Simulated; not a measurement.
**CHF₃: single-point calculation**

The run: single-point calculation of CHF₃ (molecule in a box, 5 atoms in the cell). Method and program: DFT PBE+D3(BJ), scalar-relativistic, plane waves, PAW, no spin polarisation.

The structure derives from an entry of the Crystallography Open Database. It belongs to a series of runs on one base structure; here: the molecular layer at its places in the relaxed adsorbed structure. Figures and captions count atoms from 1; the log counts them from 0 in places.

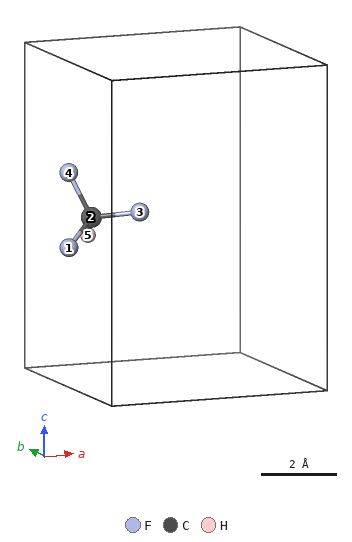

Figure 1. The input geometry (ball-and-stick view of the cell of the calculation, with the vacuum cut short, seen slightly off an axis; atoms are numbered from 1 in the order of the input). An atom can appear more than once, as a periodic image. Near neighbours in the periodic cell (some may lie outside the picture): F has 1 C at 1.34 to 1.38 Å; C has 3 F at 1.34 to 1.38 Å and 1 H at 1.10 Å; H has 1 C at 1.10 Å.

Summary

```json
{"quantity": "outcome", "value": "converged"}
{"quantity": "electrons treated", "value": "26"}
{"quantity": "free energy", "value": "−2690.8330 eV"}
{"quantity": "Fermi energy", "value": "−4.916 eV"}
{"quantity": "gap on the k-point mesh", "value": "8.55 eV"}
{"quantity": "largest force (length of the vector)", "value": "0.881 eV/Å"}
{"quantity": "hardware", "value": "4 threads of AMD EPYC (Zen 5), 32 GiB of memory available, shared host"}
{"quantity": "wall time", "value": "1.1 s (CPU time 4 s)"}
{"quantity": "peak memory", "value": "1 GiB"}
```

Input file
```yaml
crystal:
  lattice:
    - [6.2011598397, 0.0, 0.0]
    - [0.0, 6.2011598397, 0.0]
    - [0.0, 0.0, 24.2500821739]
  atoms:
    - { symbol: F, position: [0.0091502391, 0.514907135, 0.6148031444] }
    - { symbol: C, position: [0.1632854249, 0.6385046034, 0.640733118] }
    - { symbol: F, position: [0.3372819146, 0.5124989385, 0.6489898831] }
    - { symbol: F, position: [0.0827718595, 0.6985540714, 0.6896617627] }
    - { symbol: H, position: [0.2036637691, 0.7769087158, 0.6143568115] }
basis:
  ecutwfc: 420
kpoints:
  mp_grid: { grid: [3, 3, 1] }
hamiltonian:
  xc: pbe
  dispersion: d3bj
scf:
  occupations: { method: gaussian, width: 0.1 }
output:
  forces: true
  eigenvalues: true
  write_density: true
  volumetric_format: npy
efield:
  axis: 3
  dipole_correction: true
  ramp_width: 0.04
```

Command:
```bash
dft run input.yaml --threads 4 --pin off --max-ram 10240MiB --backend cpu --events-out ev --progress --plain --runs-dir out
```

The program's output
```
Engine: dft, x86_64-unknown-linux-gnu
Pseudopotentials: kind: paw
Pseudopotential: F, paw, valence charge 7, recommended cutoff 420 eV (normal), F.paw
Pseudopotential: C, paw, valence charge 4, recommended cutoff 420 eV (normal), C.paw
Pseudopotential: H, paw, valence charge 1, recommended cutoff 420 eV (normal), H.paw
Functional definition: PBE
  parameter kappa = 0.804
  parameter beta = 0.06672455060314922
  exchange = pbe_x(kappa = kappa, mu = beta*pi^2/3)
  correlation = pbe_c(beta = beta)
Crystal: 5 atoms, lattice volume = 932.522 Å³
Basis set: ecut = 420 eV, 18229 PW (Γ), exchange–correlation on 90×90×360 points (8 copies of the dense FFT grid, shifted against one another)
Bands: 18, of which v1, the nominal top of the filled ones, is band 13 counted from 1 (12 counted from 0)
Symmetry: 1 space group operations
Space group: P1 (ITA 1), of the structure as read, at distance tolerance 9.8e-5 Å
k-points: 5 of 9 (time reversal used)
Non-local potential: F, projectors of the file, l = 0: 2, l = 1: 2, l = 2: 1
Non-local potential: C, projectors of the file, l = 0: 2, l = 1: 2, l = 2: 1
Non-local potential: H, projectors of the file, l = 0: 2, l = 1: 1
PAW form: soft (Blöchl's): semilocal exchange-correlation on the pseudo side does not see the compensation charge
PAW one-centre angular grid: F, 110 points (default); XC on 64 Gauss nodes
PAW one-centre angular grid: C, 110 points (default); XC on 64 Gauss nodes
PAW one-centre angular grid: H, 110 points (default); XC on 64 Gauss nodes
Initial density: superposition of atomic densities (neutral atoms: chi_scale 0, normalization atom), corrected by the library's trained network
Initial wavefunctions: pseudopotential atomic-orbital guess
Functional: x = pbe(κ = 0.804, μ = 0.2195149727645171), c = pbe(β = 0.06672455060314922)
SCF iter   1: F=—  HF=-2690.837128 eV  |F-HF|=—  |Δ(HF+E_count)|=         —  Δρ=1.57e-3  dr2=2.47e-2  ethr=1.77e-3  p=-0.088 e·Å  D=-1.72e-2 V/Å  ΔV_dip=0.42 eV  dr2_dipole=3.67e-4  V_vac-E_F(+/−)=5.72/5.30 eV  ⟨swp⟩=7.4  Hψ=574  notcnv=0
efield: sawtooth ramp at fractional position 0.1320 (placed from the atoms, in the widest stretch of the axis that holds none; the zero of the levels goes with the place), width 0.0400; the density the first Hamiltonian is built on has a dipole p = -0.088 e·Å; the dipole correction subtracts the counter field D = -1.72e-2 V/Å, which shifts the + side's vacuum level by +0.42 eV against the − side's; the planar-averaged density in the ramp window peaks in size at 8.5e-7 e/Å³
preconditioner: auto → Resta (q_TF=auto, 1.502 Å⁻¹)  ε∞=1.2  [insulator: Δε(μ)=8.637 eV  Ē_g=12.894 eV  σ=0.100 eV  W_gap=1.00  n_scr=58 (ndim 8)  ℏωp=5.4 eV  f_vac=0.890  D(μ)=0.00/eV (n_scr^D=0)  ε∞_Penn≈1.2  vacuum switching on, ρ_ref=1.2e-2 e/Å³]
SCF iter   2: F=—  HF=-2690.831991 eV  |F-HF|=—  |Δ(HF+E_count)|=   5.14e-3  Δρ=8.62e-4  dr2=3.62e-3  ethr=9.51e-5  p=-0.118 e·Å  D=-2.28e-2 V/Å  ΔV_dip=0.55 eV  dr2_dipole=5.22e-5  V_vac-E_F(+/−)=5.68/5.12 eV  ⟨swp⟩=2.0  Hψ=195  notcnv=0  defer=2
SCF iter   3: F=—  HF=-2690.832164 eV  |F-HF|=—  |Δ(HF+E_count)|=   1.73e-4  Δρ=2.81e-4  dr2=6.62e-4  ethr=1.39e-5  p=-0.128 e·Å  D=-2.48e-2 V/Å  ΔV_dip=0.60 eV  dr2_dipole=1.04e-5  V_vac-E_F(+/−)=5.69/5.08 eV  ⟨swp⟩=2.0  Hψ=136  notcnv=0  defer=2
SCF iter   4: F=—  HF=-2690.832715 eV  |F-HF|=—  |Δ(HF+E_count)|=   5.51e-4  Δρ=1.07e-4  dr2=1.35e-4  ethr=2.55e-6  p=-0.133 e·Å  D=-2.58e-2 V/Å  ΔV_dip=0.63 eV  dr2_dipole=3.15e-6  V_vac-E_F(+/−)=5.68/5.05 eV  ⟨swp⟩=2.8  Hψ=163  notcnv=0  defer=2
SCF iter   5: F=—  HF=-2690.832949 eV  |F-HF|=—  |Δ(HF+E_count)|=   2.34e-4  Δρ=2.73e-5  dr2=7.61e-6  ethr=5.19e-7  p=-0.137 e·Å  D=-2.65e-2 V/Å  ΔV_dip=0.64 eV  dr2_dipole=1.08e-7  V_vac-E_F(+/−)=5.67/5.03 eV  ⟨swp⟩=2.0  Hψ=141  notcnv=0  defer=2
SCF iter   6: F=—  HF=-2690.833022 eV  |F-HF|=—  |Δ(HF+E_count)|=   7.33e-5  Δρ=1.38e-5  dr2=1.14e-6  ethr=2.93e-8  p=-0.137 e·Å  D=-2.67e-2 V/Å  ΔV_dip=0.65 eV  dr2_dipole=1.16e-8  V_vac-E_F(+/−)=5.67/5.02 eV  ⟨swp⟩=2.0  Hψ=140  notcnv=0  defer=5
SCF iter   7: F=-2690.833024 eV  HF=-2690.833024 eV  |F-HF|=5.75e-8  |Δ(HF+E_count)|=   1.82e-6  Δρ=2.43e-6  dr2=2.22e-8  ethr=3.85e-10  p=-0.138 e·Å  D=-2.67e-2 V/Å  ΔV_dip=0.65 eV  dr2_dipole=3.17e-11  V_vac-E_F(+/−)=5.67/5.02 eV  ⟨swp⟩=15.8  Hψ=658  notcnv=0
SCF 1 converged in 7 iterations: F = -2690.833024 eV  dr2 = 2.22e-8
  greatest PAW one-centre occupation: 0.933 electrons in one spin orbital (limit 2), on the F atom at site 3 (counted from 0), in its partial waves of l = 0
SCF converged after 7 iterations
Free energy (F): -2690.833024 eV
Harris-Foulkes:  -2690.833024 eV  (|F-HF|=5.75e-8)
Internal energy: -2690.833024 eV  (E = F + TS)
E sigma→0 (E₀):  -2690.833024 eV
Fermi energy:    -4.916470 eV
Dipole field:    D = -0.026705 V/Å  (p = -0.137623 e·Å, saw-weighted, corrected)
Work function:   Φ+ = 5.6660 eV   Φ− = 5.0184 eV
Levels:          The Fermi level and band energies are counted from a zero that moves with the ramp; work functions are not
--- Per-component energies (eV) ---
  E_band       = -428.869396
  E_kinetic    = 718.319882
  E_local      = -8990.243239  (includes V_loc(G=0)·N_el)
  E_nonlocal   = 247.539766
  E_hartree    = 4086.864149
  E_xc         = -292.977146
  E_vxc        = -373.459118  (∫ρ·V_xc dr)
  E_paw        = -700.637171  (= ΣΔE_a)
  E_vpaw       = -204.699001  (= ΣTr[D̂ρ^β])
  E_aug_tail   = 0.004782  (compensation charges beyond the density's cutoff)
  E_efield     = 0.001838  (sawtooth field / dipole correction)
  E_vefield    = -0.061582  (∫n·V_field dr)
  E_ewald      = 2240.344304
  E_disp       = -0.050189  (pairwise vdW)
  E_smearing   = -0.000000  (= −TS)
  E_closure    = -0.000000  (closes the sum)
  Σ components = -2690.833024   (vs F -2690.833024, Δ=0.00e0)
--- Forces (eV/Å), atoms counted from 1 ---
  atom   1  F      0.36929778     0.32032761     0.17139522
  atom   2  C     -0.51944788    -0.59898267    -0.38382837
  atom   3  F      0.05419550     0.07084734     0.03441080
  atom   4  F      0.08600989     0.14335548     0.04598946
  atom   5  H      0.00994960     0.06447076     0.13203034
  max |Σ_I F_I| component: 1.85e-5 eV/Å
--- Band table (eV; the first three rows and the last of 5) ---
  k-point 0: bands = ["-32.7006", "-30.6306", "-30.2876", "-17.5447", "-14.4963", "-14.3052", "-14.1799", "-10.8912", "-10.8830", "-10.0310", "-9.8950", "-9.3849", "-9.2035", "-0.6402", "0.1543", "0.4035", "1.0221", "1.1229"]
  k-point 1: bands = ["-32.7006", "-30.6307", "-30.2876", "-17.5456", "-14.4975", "-14.3052", "-14.1803", "-10.8897", "-10.8824", "-10.0306", "-9.8954", "-9.3848", "-9.1949", "-0.3223", "0.5028", "0.7834", "0.8764", "1.4162"]
  k-point 2: bands = ["-32.7004", "-30.6307", "-30.2879", "-17.5420", "-14.4952", "-14.3025", "-14.1828", "-10.8883", "-10.8839", "-10.0404", "-9.9003", "-9.3858", "-9.2032", "-0.2772", "0.5160", "0.7551", "0.8335", "1.4147"]
  k-point 4: bands = ["-32.7004", "-30.6307", "-30.2879", "-17.5429", "-14.4965", "-14.3026", "-14.1832", "-10.8874", "-10.8826", "-10.0399", "-9.9007", "-9.3857", "-9.1948", "0.0562", "0.8001", "0.9135", "1.2286", "1.5302"]
```

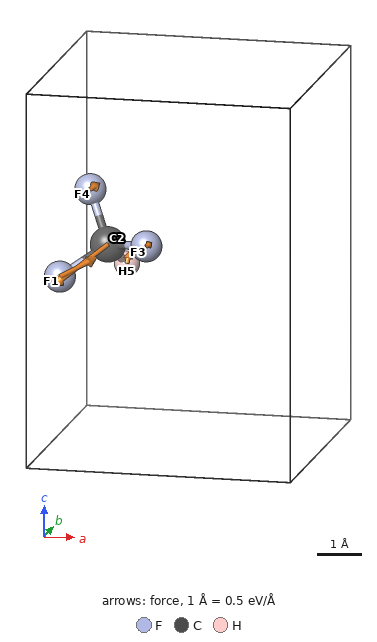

Figure 2. Forces on the atoms as orange arrows (ball-and-stick view of the cell of the calculation, with the vacuum cut short, seen slightly off an axis; atoms are numbered from 1 in the order of the input). The largest act on C2 (0.88 eV/Å); F1 (0.52 eV/Å). The geometry is not a stationary point of this energy.

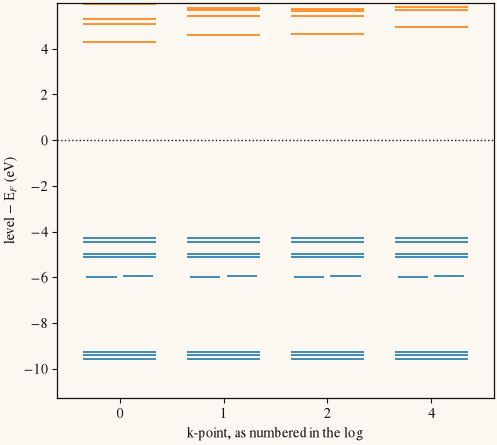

Figure 3. Kohn–Sham levels near the Fermi level (dotted) at the few k-points that the log prints; levels within 0.02 eV of each other stand side by side. Among these points the highest filled and lowest empty levels are 8.55 eV apart, which is the gap on the mesh.
